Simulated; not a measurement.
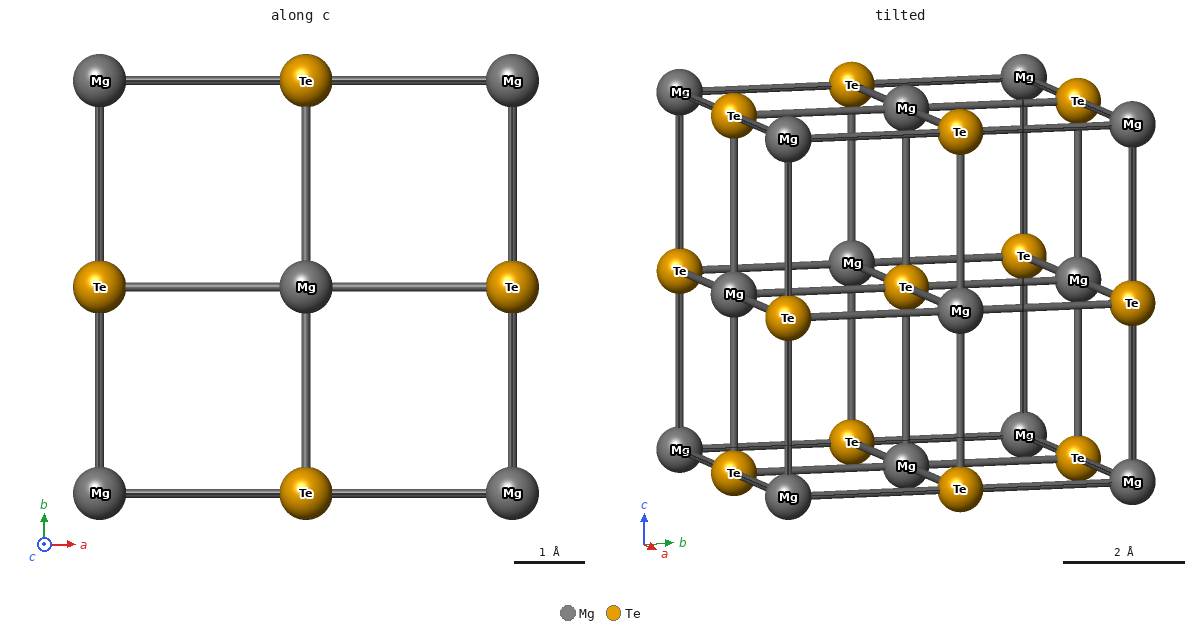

View along the c axis and slightly off an axis, drawn as a ball-and-stick model. The conventional unit cell is outlined; an atom on or near a face, edge or corner is repeated at each equivalent position.

MgTe, space group Fm-3m (No. 225), a = 5.98 Å, b = 5.98 Å, c = 5.98 Å, α = 90.00°, β = 90.00°, γ = 90.00°.

Computational set-up: unnamed code, DFT r2SCAN, scalar-relativistic, plane waves, PAW, a kinetic-energy cutoff of 500 eV, k-points about 0.18 Å⁻¹ apart, Gaussian smearing of 0.02 eV, no spin polarisation.

### What is the band gap, if any?

A semiconductor at this level, with a gap of 0.99 eV, indirect; the smallest direct gap is 2.81 eV.

The structure was taken from a structure listed in the Materials Project. Earlier steps of the study may have refined or changed the cell and positions. It went into a calculation with the program.

Timing: the run behind this (2 atoms in its input, 2 SCF iterations) took 5.8 s on one thread of Intel Xeon 6975P-C (Granite Rapids), with a peak memory of 0.46 GiB. The host was shared, so the time is rough. The program was a development build.
